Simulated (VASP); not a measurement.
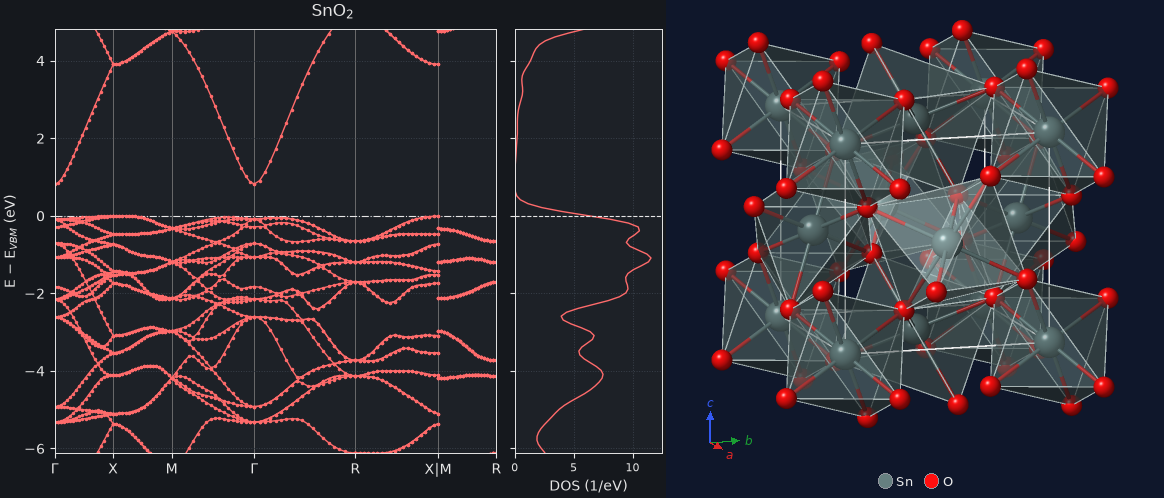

Band structure and density of states, beside the structure. Energies are counted from the top of the valence band. The DOS curve is built from the levels of the k mesh with Gaussians 0.55 eV wide, which also blur the band edges; ripples of that width can come from the mesh.

System: SnO₂, space group Pa-3, 12 atoms in the cell; cubic a = 5.116 Å.

Method: PBEsol, VASP PAW PBE potentials, release 64 (Sn_d, O), no spin polarisation, no spin-orbit coupling, 6×6×6 k mesh, 520 eV cutoff, Gaussian smearing of 0.02 eV (VASP 6.6.1).

Is there a gap? Give its size, its kind and where the band edges lie.

Answer. The bands leave a gap. The gap along this path is 0.82 eV and indirect, from the valence-band top between X and M to the conduction-band bottom at Γ; the smallest direct gap is 0.90 eV, at Γ. At X the top valence band lies only 0.01 eV lower.

What are the direct gaps at X and Γ?

Answer. The direct gaps are 3.92 eV at X and 0.90 eV at Γ.

The PAW data sets were made with another functional. LDA, GGA and most meta-GGA functionals understate gaps. The usual form of SnO2 is rutile. The cell was derived from a database entry in an earlier step, so it needn't be the measured one.

Time and hardware: the PBEsol band structure behind this (12 atoms in its input) took 5.5 min of wall time on one MPI rank of Intel Xeon 6975P-C (Granite Rapids). Command: `mpirun -np 1 vasp_std > vasp.out`. The host was shared with other jobs, which can slow a run.
